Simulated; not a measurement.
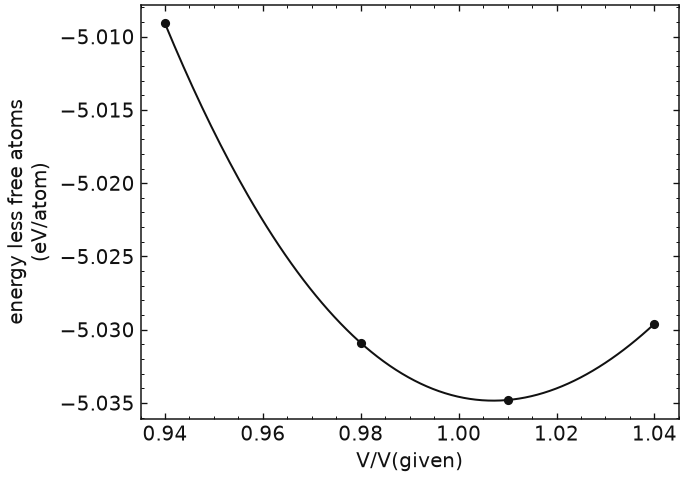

The plot gives the computed energy less free atoms against V/V(given).

Calculation: periodic Kohn-Sham DFT of a crystal at fixed atoms, scaled to the stated factor times the given cell; pressure positive in compression, energy less spherical unpolarised free atoms. Level: PBEsol.

### For which of these solids was it computed?
A. TaN, P6_3mc (No. 186), 9.9 Å³/atom
B. AlAs, F-43m (No. 216), 22.7 Å³/atom
C. Be, P4_2/mnm (No. 136), 8.0 Å³/atom

B, AlAs: energy less free atoms from −5.0348 eV/atom to −5.0091 eV/atom. The others give: TaN, energy less free atoms from −9.6299 eV/atom to −8.6948 eV/atom; Be, energy less free atoms from −3.9264 eV/atom to −3.9186 eV/atom.

For Be, limits of the calculation: the atomic fractions, and in a volume scan the shape, are frozen while scaling, which makes layered, chain and framework solids too stiff.

For TaN, limits of the calculation: cell far from its zero-pressure volume; no spin-orbit coupling on heavy atoms; the volumes run don't bracket the minimum of the energy, so any equilibrium value is extrapolated; the atomic fractions, and in a volume scan the shape, are frozen while scaling, which makes layered, chain and framework solids too stiff.

Cost: 16 timed runs behind this (inputs of 2 to 4 atoms) took 5.8 to 61 s of wall time each (median 34 s), on one thread of Intel Xeon 6975P-C (Granite Rapids) or Intel Xeon Platinum 8488C (Sapphire Rapids). The hosts were shared, so the times are rough. The program was a development build.
